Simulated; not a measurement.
Consider Ge$_{2}$Sb$_{2}$Te$_{5}$.

```
Te Sb Ge
1.0
    13.67827    0.00000    0.00000
     0.00000    6.13201    0.00000
    -6.83098    0.00000    6.84761
Te Sb Ge
10 4 4
Cartesian
  -1.3444 3.0660 2.6461
  5.4948 0.0000 2.6461
  2.6994 3.0660 1.3429
  9.5386 0.0000 1.3429
  0.0698 0.0000 0.0441
  6.9089 3.0660 0.0441
  -2.7069 0.0000 5.5452
  4.1322 3.0660 5.5452
  1.3918 0.0000 4.0888
  8.2310 3.0660 4.0888
  1.4790 3.0660 4.0255
  8.3181 0.0000 4.0255
  -1.3207 0.0000 2.8578
  5.5184 3.0660 2.8578
  2.6055 0.0000 1.2862
  9.4447 3.0660 1.2862
  6.7273 0.0000 0.0756
  13.5665 3.0660 0.0756
```

Space group Cm; a structure from a database of computed crystals, not necessarily the ambient phase.

These are results of Kohn-Sham DFT of a periodic cell, PBE, built-in PAW, not measurements.

**Predict the valence pseudo-density and electron localisation function between the atoms.**

Ge–Te (3.07 Å): the density is about 0.23 e/Å³ at the midpoint; the ELF peaks at about 0.65 in the valence shell of Te, 1.3 Å from its nucleus, and drops to about 0.45 between the two atoms.

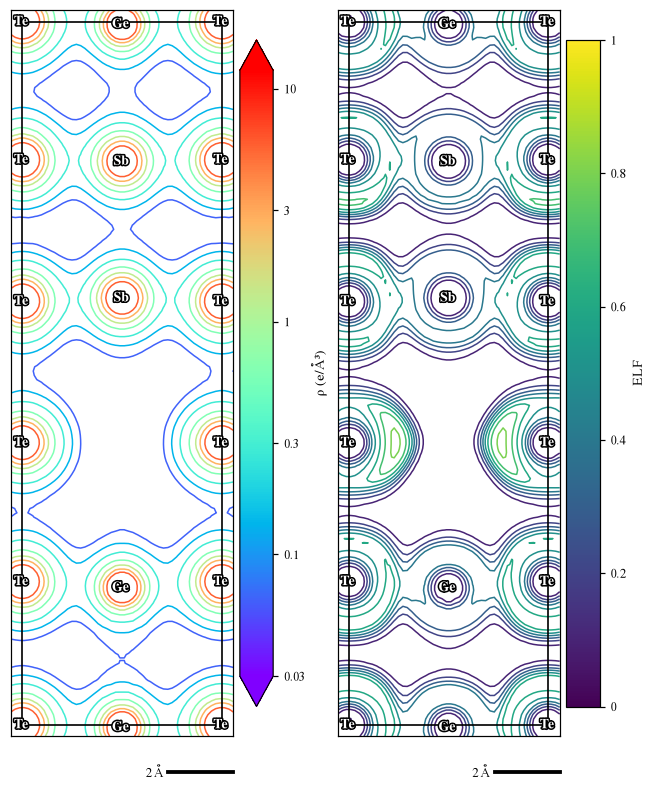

Computed valence pseudo-density and electron localisation function on the (101) plane of the conventional cell, in this order. 

The density is the valence pseudo-density of a PAW calculation; it isn't the true density close to the nuclei.

Cost: a run of the PBE single point behind this (9 atoms in its input) took 18 s of wall time on 4 threads of Arm Neoverse V1, with a peak memory of 1.1 GiB. Command: `dft run input.yaml --threads 4 --pin off --max-ram 11264MiB --backend cpu --events-out ev --progress --plain --runs-dir out`. The host was shared, and the program was a development build.
